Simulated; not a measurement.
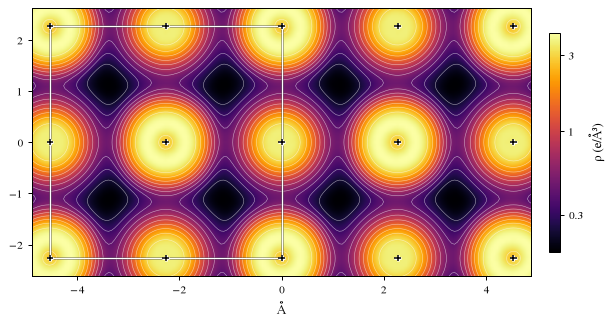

The valence charge density (pseudo) on a plane through atoms (crosses mark nuclei in the plane).

Computed with an electronic-structure code, DFT, PBE, plane-wave PAW, default files, scalar-relativistic.

Candidates:
A. Si$_{2}$N$_{2}$O, a = 8.87 Å, b = 5.49 Å, c = 4.80 Å, α = 90.00°, β = 90.00°, γ = 90.00°. Space group Cmc2₁; computed pressure about 5 GPa in this cell.
B. ZrN, a = 4.54 Å, b = 4.54 Å, c = 4.54 Å, α = 90.00°, β = 90.00°, γ = 90.00°. Space group Fm-3m; computed pressure about 10 GPa in this cell; computed without spin polarisation.
C. Al$_{2}$O$_{3}$, a = 4.76 Å, b = 4.76 Å, c = 13.00 Å, α = 90.00°, β = 90.00°, γ = 120.00°. Space group R-3c; computed pressure about 7 GPa in this cell.

**Which system is this?**

Candidate B: ZrN on the (001) plane of the conventional cell, which holds Zr and N. Zr–N (2.27 Å): ρ is about 0.48 e/Å³ halfway. Zr–Zr (3.21 Å): ρ is about 0.17 e/Å³ halfway.

Cost: 3 timed runs behind this (inputs of 2 to 10 atoms) took 5 to 22 s of wall time each, on 1 to 4 threads of Intel Xeon Platinum 8488C (Sapphire Rapids). The hosts were shared, and the program was a development build.
